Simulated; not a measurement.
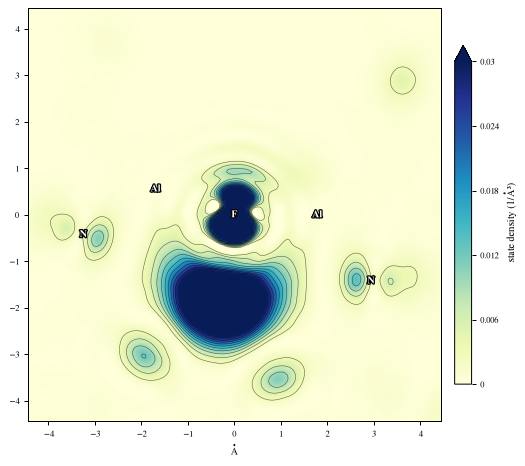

Figure 1: F on a nitrogen site in Al2GaN3 (48-site supercell, relaxed). Density of the Kohn–Sham states between −1.52 and −0.91 eV from the Fermi level (set midway between the highest filled and lowest empty level), scaled to one electron: a map on a plane through the defect site (centre) and two of its neighbours; periodic copies of the defect may show near the edges.

Host space group Cm; k mesh 2×2×1, Gaussian smearing of 0.05 eV; spin-polarised. The F atom has relaxed 1.0 Å away from where it was put; distances are from its end position. The host cell comes from a database of computed structures, not from a measurement. Periodic copies of the defect are only 6.3 Å apart, so its states may overlap. The defect started at one place with small seeded moments; other sites and spin states weren't tried.

Level of theory: DFT PBE, scalar-relativistic, plane waves, PAW.

In a PAW calculation such maps are meaningful between the atoms, not at the nuclei.

Question: Describe this state.

Answer: The summed density of these states is localised: about 65 % of it stands above the even share that like atoms far from the site hold, and about 10 % lies on the three atoms within 2.1 Å of the site, out of 48. The largest shares are on one Ga atom 2.6 Å from the site (30 %), the F atom at the site (10 %), one N atom 4.3 Å from the site (10 %) and one Al atom 2.5 Å from the site (10 %).
- Shares are sums over atomic cells sized by the Bader volumes.
- Projected on a minimal set of atomic orbitals, a measure other than the cells, its character is N 2p (30 %), Ga 4p (20 %) and Al 3p (20 %).
- The window holds 2 spin-orbitals, filled.
- The perfect supercell's gap on this k mesh is 3.3 eV (semilocal functionals narrow gaps, and a coarse mesh can miss the band edges).

Cost: 4 timed runs behind this (inputs of 48 atoms) took 3.3 s to 2.1 min of wall time each, on 4 threads of Intel Xeon 6975P-C (Granite Rapids). Launch command: `dft run input.yaml --threads 4 --pin off --max-ram 10240MiB --backend cpu --events-out ev --progress --plain --runs-dir out`. The machines were shared with other jobs. The program was a development build.
